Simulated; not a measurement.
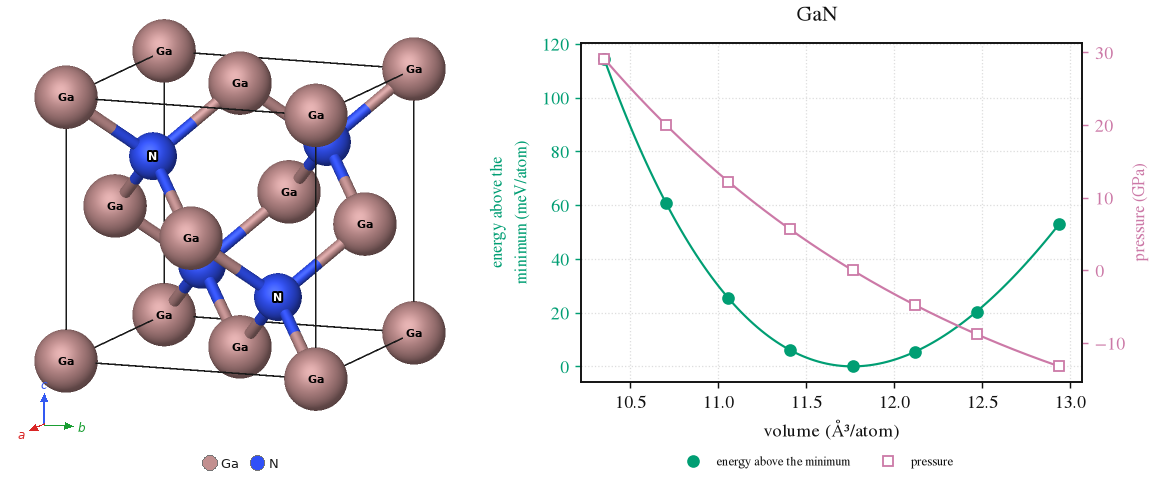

The plot gives the computed energy above the minimum and pressure against volume for GaN, space group F-43m (No. 216). The conventional cell is drawn beside the plot.

Cell as given: a = 3.216 Å, b = 3.216 Å, c = 3.216 Å, α = 60.00°, β = 60.00°, γ = 60.00°; 2 atoms.

How it was computed, with an electronic-structure code: third-order Birch-Murnaghan fit to density functional energies at scaled volumes of the given relaxed cell, shape and atoms relaxed at each volume (as far as symmetry leaves them free); energies count from the fitted minimum; plane waves with PAW datasets, Γ-centred k mesh. Level: PBE, no spin polarisation.

wave cutoff 420 eV; k mesh 10×10×10; occupations Gaussian; smearing width 0.02 eV.

### Give the fitted equation-of-state parameters.

A third-order Birch–Murnaghan fit gives V0 = 11.76 Å³/atom, B0 = 172 GPa and B′ = 4.4.

### What does the pressure do across the range?

It falls from 29.13 GPa at volume 10.351 Å³/atom to −13.24 GPa at 12.939 Å³/atom, and changes sign near 11.76 Å³/atom.

Wall time of the runs with 2 atoms in the input, where recorded: PBE single point (7 runs), 1.4 to 1.9 s each; PBE cell relaxation, 12 s. They ran on one thread of Arm Neoverse V2. The times give a sense of scale, and aren't a controlled comparison. The hosts were shared with other jobs. The program was a development build.
